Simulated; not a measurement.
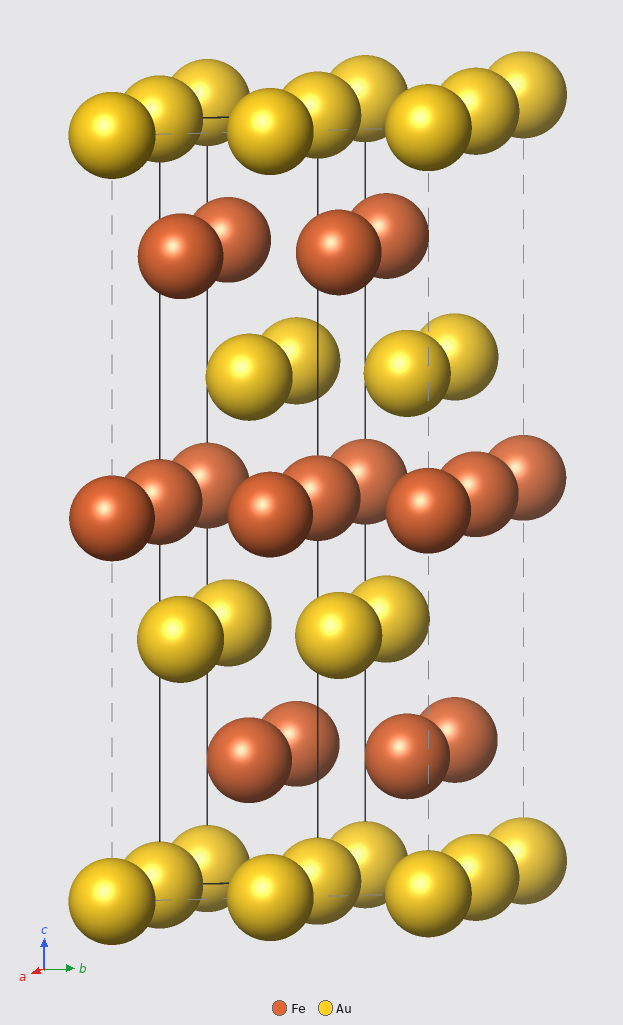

A spheres-only rendering, viewed slightly off an axis. One conventional unit cell is drawn solid; the view covers 2×2×1 cells.

Characterise what is shown.

- Its composition is FeAu.
- Space group R-3m (No. 166), lattice rhombohedral (trigonal R).
- It has 6 atoms to the cell (3 Fe, 3 Au).
- The neighbours of Fe are six Fe and six Au in a cuboctahedral arrangement. Each Au has six Fe and six Au in a cuboctahedral arrangement.

The model was built from a structure listed in the Materials Project. Earlier steps of the study may have refined or changed the cell and positions. It was set up as input for a calculation with the program.

The BLYP single point behind this (2 atoms in its input) lasted 0.04 s of wall time on one thread (processor not recorded). The program was a development build.
